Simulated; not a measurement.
**From Ru to Co**

System: Ru (P6₃/mmc, 2 atoms in the cell).
Method of run 1: DFT PBEsol, scalar-relativistic, plane waves, PAW, no spin polarisation.
System of run 2: Co (P6₃/mmc, 2 atoms in the cell).

On run 1: The structure was made by swapping elements on the sites of another compound; it need not be a known phase. On run 2: The structure was made by swapping elements on the sites of another compound; it need not be a known phase. It belongs to a series of runs on one base structure; here: Rh -> Co on all its sites, cell and atoms relaxed. Text and figures count atoms from 1; the logs count them from 0 in places.

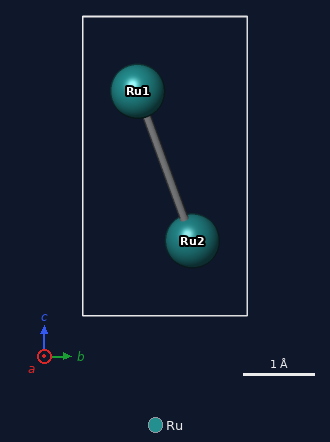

Fig. 1: The input geometry (ball-and-stick view of the cell of the calculation, along the a axis; atoms are numbered from 1 in the order of the input). Near neighbours in the crystal (not all of them lie inside the picture): Ru has 12 Ru at 2.63 to 2.69 Å.

### Input file, run 1
```yaml
crystal:
  lattice:
    - [2.6926466581, 0.0, 0.0]
    - [-1.3463233291, 2.3319004093, 0.0]
    - [0.0, 0.0, 4.2465229303]
  atoms:
    - { symbol: Ru, position: [0.6666666667, 0.3333333333, 0.75] }
    - { symbol: Ru, position: [0.3333333333, 0.6666666667, 0.25] }
basis:
  ecutwfc: 420
kpoints:
  mp_grid: { grid: [18, 18, 10] }
hamiltonian:
  xc: pbesol
scf:
  occupations: { method: gaussian, width: 0.1 }
output:
  forces: true
  stress: true
  eigenvalues: true
relax:
  adjacent_minimum: "off"
  f_tol: 0.01
  max_steps: 60
  cell: { stress_tol: 0.1 }
```

Command:
```bash
dft run input.yaml --threads 1 --pin off --max-ram 2560MiB --backend cpu --events-out ev --progress --plain --runs-dir out
```

Hardware: 1 thread of Intel Xeon @ 2.70GHz, 189 GiB of memory available, shared host.

### Output, shortened to warnings, some set-up lines, iterations and results (run 1)
```
Basis set: ecut = 420 eV, 537 PW (Γ), exchange–correlation on 36×36×60 points (8 copies of the dense FFT grid, shifted against one another)
Symmetry: 24 space group operations
k-points: 222 of 3240
Initial density: superposition of atomic densities (neutral atoms: chi_scale 0, normalization atom), corrected by the library's trained network
[...]
SCF iter   1: F=—  HF=-11633.014794 eV  |F-HF|=—  |Δ(HF+E_count)|=         —  Δρ=1.07e-2  dr2=1.84e-2  ethr=1.77e-3  ⟨swp⟩=5.0  Hψ=17153  notcnv=0
SCF iter   2: F=—  HF=-11633.012071 eV  |F-HF|=—  |Δ(HF+E_count)|=   2.72e-3  Δρ=5.57e-3  dr2=4.65e-3  ethr=5.76e-5  ⟨swp⟩=2.8  Hψ=8159  notcnv=0
SCF iter   3: F=—  HF=-11633.011271 eV  |F-HF|=—  |Δ(HF+E_count)|=   7.99e-4  Δρ=3.64e-4  dr2=1.04e-5  ethr=1.45e-5  ⟨swp⟩=2.0  Hψ=6155  notcnv=0
SCF iter   4: F=—  HF=-11633.011265 eV  |F-HF|=—  |Δ(HF+E_count)|=   6.29e-6  Δρ=8.92e-5  dr2=1.29e-6  ethr=3.25e-8  ⟨swp⟩=2.0  Hψ=7972  notcnv=0
SCF iter   5: F=-11633.011265 eV  HF=-11633.011265 eV  |F-HF|=2.12e-8  |Δ(HF+E_count)|=   2.90e-7  Δρ=1.87e-5  dr2=3.83e-8  ethr=4.05e-9  ⟨swp⟩=2.0  Hψ=7338  notcnv=0
[... 23 lines ...]
SCF iter   5: F=-11633.011445 eV  HF=-11633.011445 eV  |F-HF|=1.82e-12  |Δ(HF+E_count)|=  3.64e-12  Δρ=8.92e-9  dr2=1.65e-14  ethr=1.00e-12  ⟨swp⟩=1.0  Hψ=4440  notcnv=0
SCF iter   6: F=-11633.011445 eV  HF=-11633.011445 eV  |F-HF|=0.00e0  |Δ(HF+E_count)|=    0.00e0  Δρ=3.21e-9  dr2=1.33e-15  ethr=1.00e-12  ⟨swp⟩=1.0  Hψ=4440  notcnv=0
SCF iter   7: F=-11633.011445 eV  HF=-11633.011445 eV  |F-HF|=0.00e0  |Δ(HF+E_count)|=  3.64e-12  Δρ=8.47e-10  dr2=1.04e-16  ethr=1.00e-12  ⟨swp⟩=1.1  Hψ=9797  notcnv=0
SCF 4 converged in 7 iterations: F = -11633.011445 eV  dr2 = 1.04e-16
relax step   4: F+E_penalty+E_count = -11633.01144513 eV  Δ(F+E_penalty+E_count) = +5.998e-6 eV  max|allowed force component| = 4.857e-17 eV/Å  Δτ_max = 0.0000 Å  P = -0.004 …
basis re-selected at this cell: Δ(F+E_penalty+E_count) = +5.998e-6 eV, ΔP = +0.000 GPa vs the last step (what re-selecting the basis moved, of the pressure what is left beyond the Pulay correction that the steps carried, after the strain that the cell walked since its last selection, with what the …
SCF converged after 7 iterations
Free energy (F): -11633.011445 eV
Harris-Foulkes:  -11633.011445 eV  (|F-HF|=0.00e0)
Internal energy: -11633.002593 eV  (E = F + TS)
E sigma→0 (E₀):  -11633.007019 eV
Entropy (-TS):   -0.008852 eV (-4.426 meV/atom)
Fermi energy:    23.929521 eV
--- Per-component energies (eV) ---
  E_band       = -94.046032
  E_kinetic    = 1029.564288
  E_local      = -2476.254293  (includes V_loc(G=0)·N_el)
  E_nonlocal   = 689.359629
  E_hartree    = 793.152649
  E_xc         = -379.677137
  E_vxc        = -478.334615  (∫ρ·V_xc dr)
  E_paw        = -6798.798220  (= ΣΔE_a)
  E_vpaw       = -444.685901  (= ΣTr[D̂ρ^β])
  E_aug_tail   = -0.000439  (compensation charges beyond the density's cutoff)
  E_ewald      = -4490.855664
  E_core_change = 0.506592  (= ΣΔE_core)
  E_smearing   = -0.008852  (= −TS)
  E_closure    = -0.000000  (closes the sum)
  Σ components = -11633.011445   (vs F -11633.011445, Δ=0.00e0)
--- Forces (eV/Å), atoms counted from 1 ---
  atom   1  Ru     0.00000000    -0.00000000     0.00000000
  atom   2  Ru    -0.00000000     0.00000000     0.00000000
  max |Σ_I F_I| component: 1.39e-17 eV/Å
--- Stress (GPa, compression-positive) ---
       -0.005419       0.000000       0.000000
        0.000000      -0.005419       0.000000
        0.000000       0.000000      -0.001572
  P = ⅓ Tr σ = -0.0041 GPa (-0.041 kbar)
--- Relaxed structure (3 steps of the walk, 3 accepted, 1 SCFs on fresh bases) ---
  F+E_penalty+E_count = -11633.01144513 eV   max|allowed force component| = 4.857e-17 eV/Å   (the final SCF, on the basis selected at the relaxed cell)
  cell:  # Å, volume = 26.6368 Å³
    - [2.6895377455634586, 2.88341773353555e-11, 0.0]
    - [-1.3447688728067007, 2.329208012080666, 0.0]
    - [0.0, 0.0, 4.25202356774017]
  atoms:
    - { symbol: Ru, position: [0.6666666666666665, 0.33333333333333337, 0.75] }
    - { symbol: Ru, position: [0.3333333333333333, 0.6666666666666667, 0.25] }
```

The input of run 2 differs as follows (lines with − go, lines with + come):
```diff
-    - [2.6926466581, 0.0, 0.0]
-    - [-1.3463233291, 2.3319004093, 0.0]
-    - [0.0, 0.0, 4.2465229303]
+    - [2.4805989566, 0.0, 0.0]
+    - [-1.2402994783, 2.148261713, 0.0]
+    - [0.0, 0.0, 3.9939074576]
-    - { symbol: Ru, position: [0.6666666667, 0.3333333333, 0.75] }
-    - { symbol: Ru, position: [0.3333333333, 0.6666666667, 0.25] }
+    - { symbol: Co, position: [0.6666666667, 0.3333333333, 0.75], spin: 1.85 }
+    - { symbol: Co, position: [0.3333333333, 0.6666666667, 0.25], spin: 1.85 }
+  populations: true
+magnetization:
+  spin_polarized: true
```

How does run 2 compare with run 1?

The total energies belong to different systems, so their difference says nothing on which is more stable or more accurate. The volume per atom goes from 13.32 to 10.37 Å³. With spin allowed, the absolute moment of the cell comes to 3.43 μB. The SCF takes 43 iterations over all geometry steps against 25. On the same kind of shared host run 2 took about 3.4 times as long. The two runs start from different initial densities, which also moves the count.

### Output, shortened to warnings, some set-up lines, iterations and results (run 2)
```
Basis set: ecut = 420 eV, 391 PW (Γ), exchange–correlation on 36×36×54 points (8 copies of the dense FFT grid, shifted against one another)
Symmetry: 24 space group operations
k-points: 222 of 3240
Initial density: superposition of atomic densities (chi_scale 0.1, normalization cell)
[...]
SCF iter   1: F=—  HF=-10185.657221 eV  |F-HF|=—  |Δ(HF+E_count)|=         —  Δρ=1.06e-1 (↑5.62e-2 ↓1.06e-1)  dr2=3.16e0  dr2_m=1.33e-1  M=3.399 μB ∫|m|=3.534 μB  β_m=0.30  …
SCF iter   2: F=—  HF=-10184.596018 eV  |F-HF|=—  |Δ(HF+E_count)|=    1.06e0  Δρ=4.18e-2 (↑1.20e-2 ↓4.18e-2)  dr2=2.33e-1  dr2_m=1.13e-1  M=3.402 μB ∫|m|=3.580 μB  β_m=0.36  …
SCF iter   3: F=—  HF=-10185.159310 eV  |F-HF|=—  |Δ(HF+E_count)|=         —  Δρ=1.76e-2 (↑1.76e-2 ↓7.23e-3)  dr2=1.65e-2  dr2_m=2.25e-2  M=3.305 μB ∫|m|=3.524 μB  β_m=0.36  …
SCF iter   4: F=—  HF=-10185.539645 eV  |F-HF|=—  |Δ(HF+E_count)|=   3.80e-1  Δρ=1.01e-2 (↑1.01e-2 ↓4.66e-3)  dr2=8.94e-3  dr2_m=7.12e-3  M=3.265 μB ∫|m|=3.504 μB  β_m=0.56  …
SCF iter   5: F=—  HF=-10185.918575 eV  |F-HF|=—  |Δ(HF+E_count)|=   3.79e-1  Δρ=6.06e-3 (↑4.85e-3 ↓6.06e-3)  dr2=1.49e-2  dr2_m=9.23e-4  M=3.205 μB ∫|m|=3.481 μB  β_m=0.78  …
[... 43 lines ...]
SCF iter   6: F=—  HF=-10185.990877 eV  |F-HF|=—  |Δ(HF+E_count)|=   9.04e-9  Δρ=1.52e-6 (↑1.52e-6 ↓1.18e-6)  dr2=8.08e-10  dr2_m=6.73e-12  M=3.147 μB ∫|m|=3.428 μB  β_m=0.92 …
SCF iter   7: F=—  HF=-10185.990877 eV  |F-HF|=—  |Δ(HF+E_count)|=  7.64e-10  Δρ=4.23e-7 (↑4.23e-7 ↓3.83e-7)  dr2=7.78e-11  dr2_m=2.59e-13  M=3.147 μB ∫|m|=3.428 μB  β_m=0.94 …
SCF iter   8: F=-10185.990877 eV  HF=-10185.990877 eV  |F-HF|=3.64e-12  |Δ(HF+E_count)|=  7.46e-11  Δρ=1.15e-7 (↑8.54e-8 ↓1.15e-7)  dr2=5.19e-12  dr2_m=5.99e-14  M=3.147 μB …
SCF 5 converged in 8 iterations: F = -10185.990877 eV  dr2 = 5.19e-12
relax step   5: F+E_penalty+E_count = -10185.99087748 eV  Δ(F+E_penalty+E_count) = +5.832e-4 eV  max|allowed force component| = 7.401e-17 eV/Å  Δτ_max = 0.0000 Å  P = -0.056 …
basis re-selected at this cell: Δ(F+E_penalty+E_count) = +5.832e-4 eV, ΔP = -0.053 GPa vs the last step (what re-selecting the basis moved, of the pressure what is left beyond the Pulay correction that the steps carried, after the strain that the cell walked since its last selection, with what the …
SCF converged after 8 iterations
Magnetization: 3.1472 μB (18.5736 up, 15.4264 down)
Absolute magnetization: 3.4298 μB (∫|ρ↑−ρ↓|, with the PAW one-centre terms)
Spin contamination: 0.0464 ħ² per cell (⟨S²⟩ above its minimum at these occupations)
Per-site moments (μB) at R_I (Å): [(1.6389545307989064, 1.006345069015688), (1.6389545307989064, 1.006345069015688)]
Free energy (F): -10185.990877 eV
Harris-Foulkes:  -10185.990877 eV  (|F-HF|=3.64e-12)
Internal energy: -10185.982629 eV  (E = F + TS)
E sigma→0 (E₀):  -10185.986753 eV
Entropy (-TS):   -0.008249 eV (-4.124 meV/atom)
Fermi energy:    19.532086 eV
--- Per-component energies (eV) ---
  E_band       = -457.974739
  E_kinetic    = 910.151755
  E_local      = -5535.549628  (includes V_loc(G=0)·N_el)
  E_nonlocal   = 911.004367
  E_hartree    = 2320.335977
  E_xc         = -316.449286
  E_vxc        = -410.291020  (∫ρ·V_xc dr)
  E_paw        = -2965.116378  (= ΣΔE_a)
  E_vpaw       = -973.962064  (= ΣTr[D̂ρ^β])
  E_aug_tail   = 0.000118  (compensation charges beyond the density's cutoff)
  E_ewald      = -5510.736393
  E_core_change = 0.376838  (= ΣΔE_core)
  E_smearing   = -0.008249  (= −TS)
  E_closure    = -0.000000  (closes the sum)
  Σ components = -10185.990877   (vs F -10185.990877, Δ=0.00e0)
--- Forces (eV/Å), atoms counted from 1 ---
  atom   1  Co    -0.00000000     0.00000000    -0.00000000
  atom   2  Co     0.00000000    -0.00000000     0.00000000
  max |Σ_I F_I| component: 4.63e-18 eV/Å
--- Stress (GPa, compression-positive) ---
       -0.053499       0.000000      -0.000000
        0.000000      -0.053499      -0.000000
       -0.000000      -0.000000      -0.061543
  P = ⅓ Tr σ = -0.0562 GPa (-0.562 kbar)
--- Relaxed structure (4 steps of the walk, 4 accepted, 1 SCFs on fresh bases) ---
  F+E_penalty+E_count = -10185.99087748 eV   max|allowed force component| = 7.401e-17 eV/Å   (the final SCF, on the basis selected at the relaxed cell)
  cell:  # Å, volume = 20.7487 Å³
    - [2.456622741265193, 9.194226308318127e-34, -5.171752298428946e-34]
[...]
```

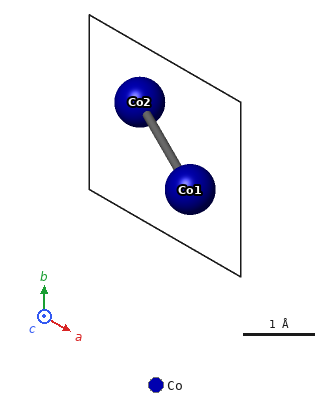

Fig. 2: The input structure of run 2 (ball-and-stick view of the cell of the calculation, along the c axis; atoms are numbered from 1 in the order of the input).

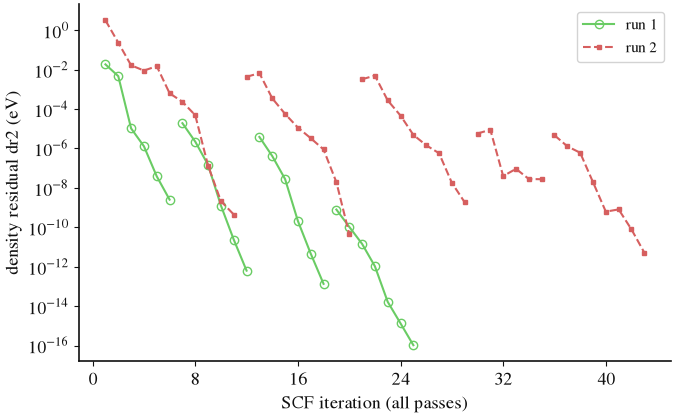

Fig. 3: Convergence of the two runs: density residual dr2 against the SCF iteration. A break in a curve parts two SCF passes. Run 1 takes 25 iterations in all, and run 2 takes 43.

### The two runs side by side

| quantity | run 1 | run 2 |
| --- | --- | --- |
| outcome | converged | converged |
| free energy per atom (eV) | −5816.5057 | −5092.9954 |
| energy per atom, smearing taken to zero (eV) | −5816.5035 | −5092.9934 |
| gap on the mesh (eV) | 0.00 | 0.00 |
| pressure (GPa) | 0.00 | −0.06 |
| volume per atom (Å³) | 13.32 | 10.37 |
| largest force (eV/Å) | 0.000 | 0.000 |
| SCF iterations | 25 | 43 |
| irreducible k-points | 222 | 222 |
| net moment of the cell (μB) | – | 3.15 |
| absolute moment of the cell (μB) | – | 3.43 |
| wall time (shared host) | 23 s | 78 s |
